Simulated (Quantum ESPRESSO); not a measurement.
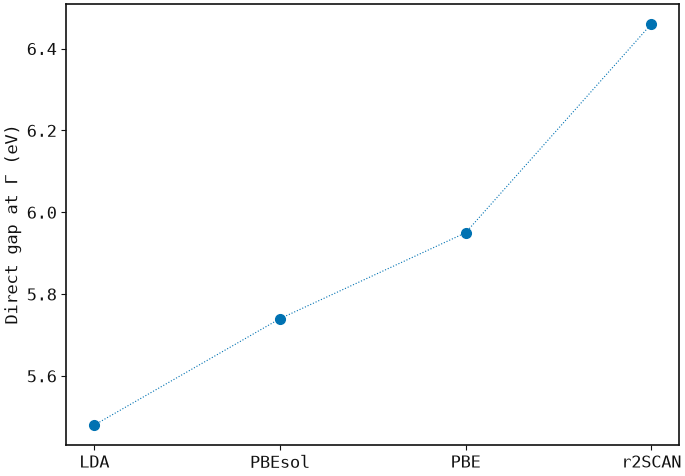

Direct gap at Γ, by several methods on one cell of fluorite-type SrCl2, space group Fm-3m, 3 atoms in the primitive cell; cubic a = 6.834 Å. All runs are without spin-orbit coupling and carry no moments. The cell is at 4 GPa in PBE. The smallest gap is indirect or lies off these points.

### How do the methods rank at Γ?

From low to high: LDA 5.48, PBEsol 5.74, PBE 5.95, r2SCAN 6.46 eV.

| method | program | Γ (eV) |
| --- | --- | --- |
| LDA | Quantum ESPRESSO | 5.48 |
| PBEsol | Quantum ESPRESSO | 5.74 |
| PBE | Quantum ESPRESSO | 5.95 |
| r2SCAN | Quantum ESPRESSO | 6.46 |

Settings. LDA: GBRV 1.5 LDA, 7×7×7 k mesh, 612 eV cutoff, Fermi-Dirac smearing of 0.05 eV (Quantum ESPRESSO 7.5). PBEsol: GBRV 1.5 PBEsol, 7×7×7 k mesh, 612 eV cutoff, Fermi-Dirac smearing of 0.05 eV (Quantum ESPRESSO 7.5). PBE: SSSP 1.3 efficiency PBE, 7×7×7 k mesh, 748 eV cutoff, Fermi-Dirac smearing of 0.05 eV (Quantum ESPRESSO 7.5). r2SCAN: SG15 PBE 1.2, 5×5×5 k mesh, 925 eV cutoff, Fermi-Dirac smearing of 0.05 eV (Quantum ESPRESSO).

LDA, GGA and most meta-GGA functionals understate gaps. r2SCAN: the potentials were made for another functional. r2SCAN: this potential file gives levels or pressures that part from those of other sets. Over all k points computed the smallest gap is 5.15 eV in LDA, 5.41 eV in PBEsol, 5.58 eV in PBE and 6.17 eV in r2SCAN, and a mesh with an odd division can miss a smaller one.

Wall times with 3 atoms in the input: PBEsol single point, 14 s on 2 MPI ranks; LDA single point, 16 s on 2 MPI ranks; PBE single point, 43 s on one thread; r2SCAN single point, 2.6 min on 4 MPI ranks. They ran on Arm Neoverse V1 or Arm Neoverse V2. Launch command of the longest: `OMP_NUM_THREADS=1 mpirun -n 4 pw.x -nk 2 -in pw.in > pw.out`. This isn't a like-for-like benchmark. The hosts were shared, so the times are rough.
